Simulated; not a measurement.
System: HfO₂, space group Fm-3m (No. 225).

Structure:
```yaml
crystal:
  lattice:
    - [0.00000, 2.55228, 2.55228]
    - [2.55228, 0.00000, 2.55228]
    - [2.55228, 2.55228, 0.00000]
  atoms:
    - { symbol: Hf, position: [0.00000, 0.00000, 0.00000] }
    - { symbol: O, position: [0.25000, 0.25000, 0.25000] }
    - { symbol: O, position: [0.75000, 0.75000, 0.75000] }
```

Method: optical phonons of an insulator on the approach to the zone centre along x, y and z with the field of polar modes, imaginary frequencies are negative; plane waves with PAW datasets. Level: PBE, no spin polarisation.

```
    setting   value
wave cutoff  420 eV
     k mesh   8×8×8
occupations   fixed
   pressure  -1 GPa
```

Predict the polar optical modes, transverse and longitudinal, approaching the zone centre along x.

The transverse (TO, twofold) lines lie at 211.8 and the longitudinal (LO) ones at 600.4 cm⁻¹, the same along x, y and z by the cubic symmetry.

```csv
at,frequency (cm⁻¹),degeneracy,dipole strength ((D/Å)²/amu)
x,211.8,2,52.2
x,559.9,3,0
x,600.4,1,26.1
```

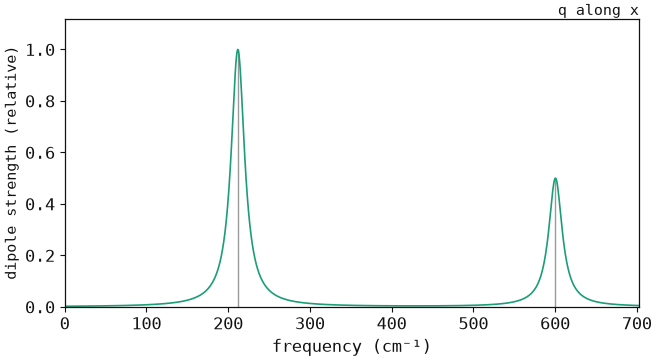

Lines are broadened by Lorentzians of 20 cm⁻¹ full width; the spectrum is scaled to its strongest line.

Run time: the PBE phonon run behind this needed 23 s of wall time on one thread of Intel Xeon 6975P-C (Granite Rapids), with a peak memory of 0.65 GiB. Command: `dft run input.yaml --threads 1 --pin off --max-ram 3072MiB --backend cpu --events-out ev --progress --plain --runs-dir out`. The host was shared, and the program was a development build.
